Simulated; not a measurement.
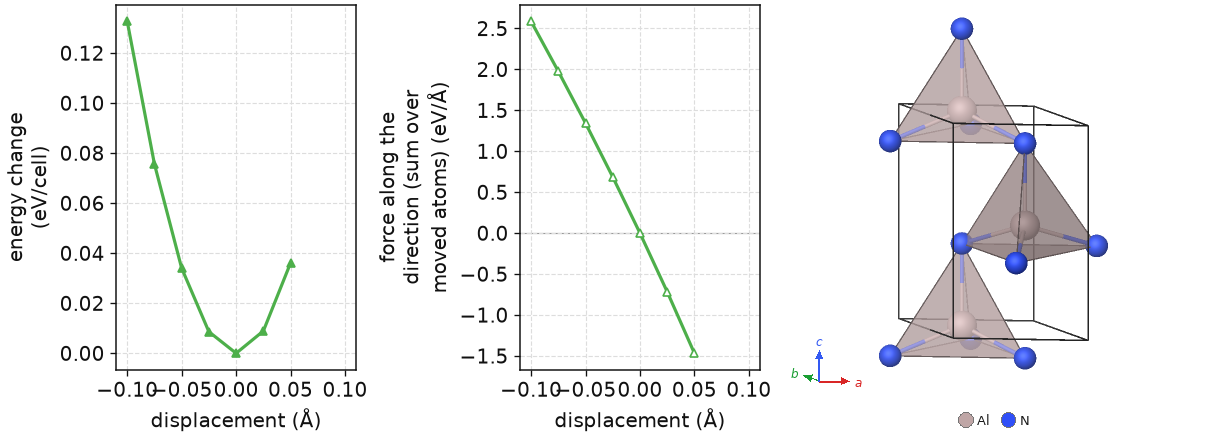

The plot gives the computed energy change and force along the direction (sum over moved atoms) against displacement for AlN, space group P6_3mc (No. 186). The cell is drawn beside the plot.

Structure:
```xyz
4
Lattice="3.1302 0.0000 0.0000 -1.5651 2.7109 0.0000 0.0000 0.0000 5.0180" Properties=species:S:1:pos:R:3 pbc="T T T"
Al    0.0000    1.8072    0.0087
Al    1.5651    0.9036    2.5177
N     0.0000    1.8072    1.9232
N     1.5651    0.9036    4.4322
```

Computed with an electronic-structure code: all atoms of one element of a crystal moved along a line, all else fixed, by plane-wave density functional theory with PAW datasets, free energies less that of the undisturbed cell; scalar-relativistic. Level: PBE, no spin polarisation.

wave cutoff 420 eV; k mesh 12×12×6; occupations Gaussian; smearing width 0.05 eV; k shift (0, 0, 0) (mesh steps); start relaxed; moved element Al; direction (−0.8227, −0.475, −0.3124) (Cartesian unit vector).

The points at displacement 0.0750 Å, 0.0875 Å and 0.1000 Å are left out of the plot. What values does the calculation give there?

```csv
displacement (Å),energy change (eV/cell),force along the direction (sum over moved atoms) (eV/Å)
0.0750,0.0826,-2.26
0.0875,0.1134,-2.67
0.1000,0.1493,-3.09
```

Cost: 10 of the runs behind this (PBE single point; inputs of 4 atoms) took 5.7 to 16 s of wall time each (median 12 s), on one thread of Arm Neoverse V1. Launch command: `dft run input.yaml --threads 1 --pin off --max-ram 2560MiB --backend cpu --events-out ev --progress --plain --runs-dir out`. The hosts were shared, so the times are rough. The program was a development build.
